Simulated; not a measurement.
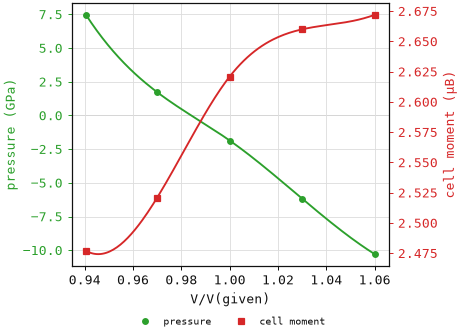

Pressure and cell moment against V/V(given) for Fe, space group Fm-3m (No. 225).

V(given) is 12.21 Å³/atom.

The pressure falls from 7.5 GPa at V/V(given) 0.941 to −10.3 GPa at 1.060, and changes sign near 0.984. The cell moment rises from 2.477 μB at V/V(given) 0.941 to 2.672 μB at 1.060.

Method: periodic Kohn-Sham DFT of a crystal at fixed atoms, scaled to the stated factor times the given cell; pressure positive in compression. Level: PBE, collinear spin. The state reached is ferromagnetic.

method frozen-core PAW; relativity scalar; k mesh 17×17×17; occupations Fermi–Dirac; smearing width 0.03 eV; wave cutoff 420 eV; PAW set soft_2.

Cell as given: a = 2.585 Å, b = 2.585 Å, c = 2.585 Å, α = 60.00°, β = 60.00°, γ = 60.00°; 1 atom.

Note: the moment on Fe can depend on the start.

Time and hardware: 5 timed runs behind this took 3.6 to 12 s of wall time each (median 9 s), on one thread (processor not recorded). The program was a development build.
